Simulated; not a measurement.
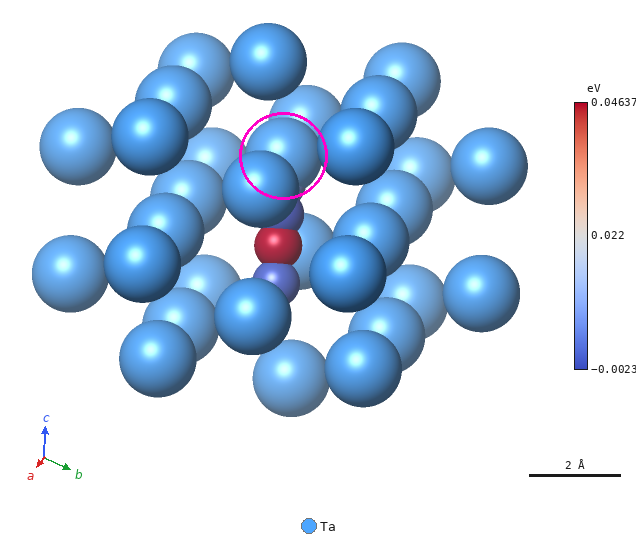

A nudged-elastic-band calculation for a defect cell of composition Ta with a Ta vacancy (7 atoms in the cell). Images are numbered from 0 (start) to 4 (end). The start is drawn whole; smaller spheres mark the moving atoms (Ta) in the later images, joined by lines and coloured by the energy of the image relative to the start. A spheres-only model of the atoms within 5.0 Å of the middle of the path, seen slightly off an axis. The moving atom is ringed, with any periodic copies.

The calculation used DFT, PAW plane waves, PBE. Settings: plane-wave cutoff 420 eV; k-point mesh 3 × 3 × 3; Fermi-Dirac smearing 0.05 eV; 3 movable images; climbing image; force threshold 0.1 eV/Å; iteration limit 40.

> Describe the path and its energy.

It is a vacancy jump: a nearby atom moves into the empty site and leaves its own site empty. A Ta atom travels furthest, 2.83 Å from end to end, along −c, on a straight line. At the highest image its nearest neighbour (Ta) is 2.74 Å away, against 2.84 Å at the start, and the surrounding atoms stand up to 0.16 Å off the mean of their end positions. Relative to the start the highest point is image 3 at +0.046 eV and the end lies at 0.000 eV, but the profile dips to −0.002 eV at image 2 on the way, so there is an intermediate minimum on the way. The band converged in 6 iterations. The largest component of the band force went from 0.79 to 0.035 eV/Å. The climbing image converged on the top of the path. Its curvatures weren't checked. The force threshold of 0.1 eV/Å is loose, so the barrier is approximate.

Limits of the set-up: the periodic images lie only 5.7 Å apart, so the values are limited by the cell's size.

The run took 73 s on 4 threads of Arm Neoverse V2, with other jobs on the host, peak memory 0.74 GiB.
